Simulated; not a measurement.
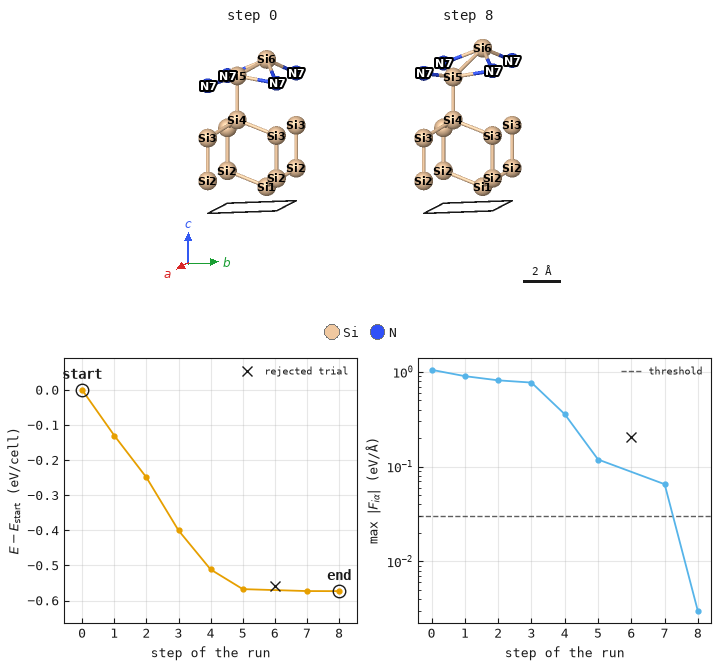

First and last geometry of a constrained relaxation of a slab of composition Si₆N (cut from the Fd-3m phase), with the history of the run. A ball-and-stick model of the cell of the calculation, outlined in the plane, without the vacuum, seen slightly off an axis.

Case: N put at a hollow Si-Si site. The slab is the (1 1 1) face of Si with N on it. 3 atoms are held fixed.

All numbers below come from DFT PBEsol, scalar-relativistic, plane waves, PAW. Set-up: plane-wave cutoff 420 eV; k-point mesh 9 × 9 × 1; occupations gaussian; smearing width 0.05 eV; collinear spin; dipole correction; atoms relaxed in a fixed cell; force threshold 0.03 eV/Å; at most 70 steps.

Did the run converge, and what did it change?

It converged. The energy falls by 0.573 eV per cell of the calculation in 7 accepted moves (8 points after the start). Largest force component left free by the constraints: 1.1 eV/Å at the start, 0.003 eV/Å at the end. The line search rejected the trial step at point 6 of the run, counted from 0. The atom that moves furthest is N7 (0.68 Å along the normal (+c)). By element the largest moves are N 0.68 Å, Si 0.62 Å. The lattice vectors keep their values. Among the contacts that change: Si5–Si6 2.318 → 2.599 Å, Si4–Si5 2.412 → 2.359 Å, Si6–N7 2.425 → 2.399 Å, Si5–N7 2.239 → 2.261 Å. Bond angles that change, for instance: Si5–Si6–Si5 111.9° → 95.3°. Cost: 5.3 min on 1 thread of Intel(R) Xeon(R) Processor @ 2.70GHz, with other jobs on the host, peak memory 0.6 GiB.

```csv
step,"E − E(0), meV/atom","largest force component, eV/Å",note
0,0.00,1.0515,
1,-18.54,0.9015,
2,-35.60,0.8145,
3,-57.18,0.7710,
4,-73.07,0.3575,
5,-81.07,0.1190,
6,-79.95,0.2080,rejected
7,-81.85,0.0653,
8,-81.89,0.0030,
```

Limits of the set-up: the periodic images lie only 3.8 Å apart, so the values are limited by the cell's size.
